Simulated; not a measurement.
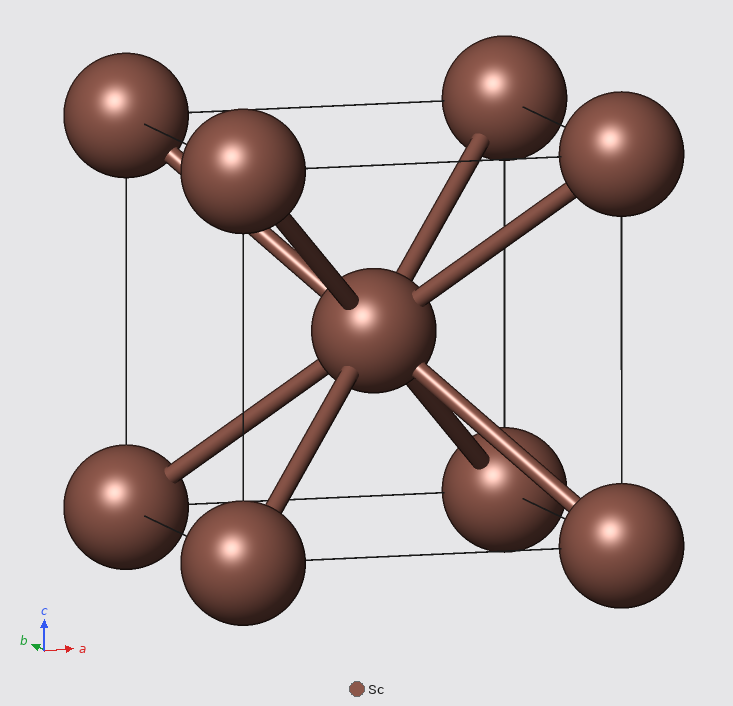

This ball-and-stick model is shown slightly off an axis. The conventional unit cell is drawn as a box.

Cell parameters: a = 4.17 Å, b = 4.17 Å, c = 4.17 Å, α = 90.00°, β = 90.00°, γ = 90.00°.

Question: What is the cell content?

Answer: 2 (scandium), counting shared atoms by their share.

Question: Lattice type?

Answer: Body-centred cubic.

Question: Identify the space group.

Answer: Im-3m (No. 229), with Sc on 2a.

Question: What structure family is shown?

Answer: Body-centred cubic (W type).

Question: What are the neighbours of Sc?

Answer: Eight Sc in a cubic arrangement at about 3.6 Å.

Question: What kind of network do the bonds form?

Answer: The bonds build a three-dimensional framework.

It goes back to a structure as deposited in the Crystallography Open Database, with elements exchanged, so it need not be a known form of the compound. The cell was then strained or its atoms displaced on purpose. An electronic-structure calculation with the program was run on it.

At this level of theory the cell isn't at rest (stretched, at -10 GPa), so its distances can differ from those at equilibrium, the more so the softer the solid.

Run time: the PBE single point behind this took 5.7 s of wall time on one thread (processor not recorded). The command was `dft run input.yaml --threads 1 --pin off --max-ram 1331MiB --backend cpu --events-out ev --progress --plain --runs-dir out`. The program was a development build.
